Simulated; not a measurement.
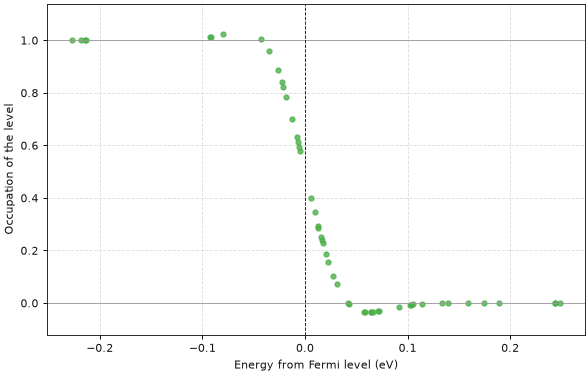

Occupations of the one-electron levels of the k mesh against their energy, from a run on LiTiO2, space group R3m (No. 160), 4 atoms in the cell, with the program.

Which smearing scheme was used (Fermi-Dirac, Gaussian, Methfessel-Paxton or cold), and about what width?

Methfessel-Paxton smearing with a width of 0.05 eV. The occupations overshoot on both sides, up to 1.024 below the Fermi level and down to −0.035 above it; for the first-order scheme these extremes (±0.035) lie 1.22 widths, here 0.06 eV, from the Fermi level.

The run behind this (4 atoms in its input) took 10 s of wall time on one thread of Arm Neoverse V1. The host was shared, and the program was a development build.
